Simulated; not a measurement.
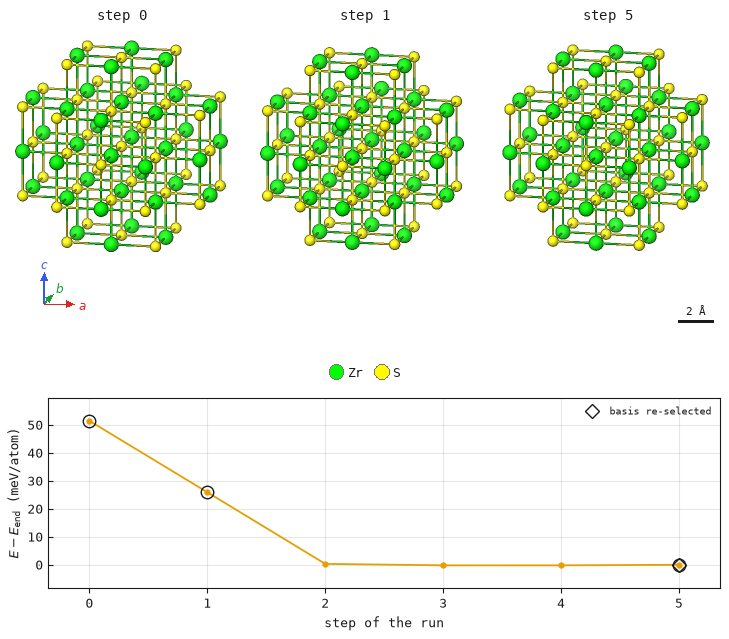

Frames of a relaxation of solid ZrS (set up in Fm-3m), marked on the history of the run. Style: ball-and-stick. Shown: the conventional cell (4 times the calculation's cell), slightly off an axis. Lengths and directions refer to the drawn axes.

The run lets cell and atoms move.

Computed with an electronic-structure code, Kohn-Sham DFT of a periodic cell, PBEsol with D3(BJ), built-in PAW.

The input:
```yaml
crystal:
  lattice:
    - [0.0, 2.625, 2.625]
    - [2.625, 0.0, 2.625]
    - [2.625, 2.625, 0.0]
  atoms:
    - { symbol: Zr, position: [0.0, 0.0, 0.0] }
    - { symbol: S, position: [0.5, 0.5, 0.5] }
hamiltonian:
  xc: pbesol
  pseudopotentials: { kind: paw }
  dispersion: d3bj
kpoints:
  mp_grid: { grid: [9, 9, 9] }
scf:
  occupations: { method: fermi_dirac, width: 0.05 }
output:
  forces: true
  stress: true
relax:
  f_tol: 0.01
  max_steps: 40
  cell: { stress_tol: 0.05 }
```

Command:
```bash
dft run input.yaml --threads 2 --pin off --max-ram 5632MiB --backend cpu --events-out ev --progress --plain --runs-dir out
```

Describe the path.

Answer. The atoms keep their places relative to the cell (all moves are under 0.005 Å). Cell: a = b = c 5.250 → 5.110 Å (−2.7 %). Volume −7.8 %. Among the contacts that change: S–Zr 2.625 → 2.555 Å. The space group stays Fm-3m (No. 225). The energy falls by 51.5 meV per atom in 4 accepted moves (5 points after the start). All forces vanish by symmetry, so only the cell relaxes. The pressure goes from −10.87 to −0.01 GPa. The SCF was repeated once at an unchanged geometry on a basis and grid sized afresh for the cell, which shifted the energy by 0.2 meV per atom at most. Energy changes below include the shifts from bases selected anew. From step 0 to 1: volume −12.7 %, energy −25.5 meV per atom. From step 1 to 5: volume +5.6 %, energy −25.9 meV per atom.

```json
{"step": "0", "E − E(0), meV/atom": "0.00", "pressure, GPa": "-10.87", "volume, Å³/atom": "18.088", "note": ""}
{"step": "1", "E − E(0), meV/atom": "-25.53", "pressure, GPa": "9.94", "volume, Å³/atom": "15.789", "note": ""}
{"step": "2", "E − E(0), meV/atom": "-51.14", "pressure, GPa": "-1.23", "volume, Å³/atom": "16.810", "note": ""}
{"step": "3", "E − E(0), meV/atom": "-51.66", "pressure, GPa": "-0.11", "volume, Å³/atom": "16.691", "note": ""}
{"step": "4", "E − E(0), meV/atom": "-51.66", "pressure, GPa": "0.00", "volume, Å³/atom": "16.680", "note": ""}
{"step": "5", "E − E(0), meV/atom": "-51.47", "pressure, GPa": "-0.01", "volume, Å³/atom": "16.680", "note": "same geometry, new basis"}
```

Time and hardware: the PBEsol+D3(BJ) cell relaxation behind this (2 atoms in its input) took 2.1 s of wall time on 2 threads of Intel Xeon 6975P-C (Granite Rapids), with a peak memory of 0.35 GiB. The host was shared, and the program was a development build.
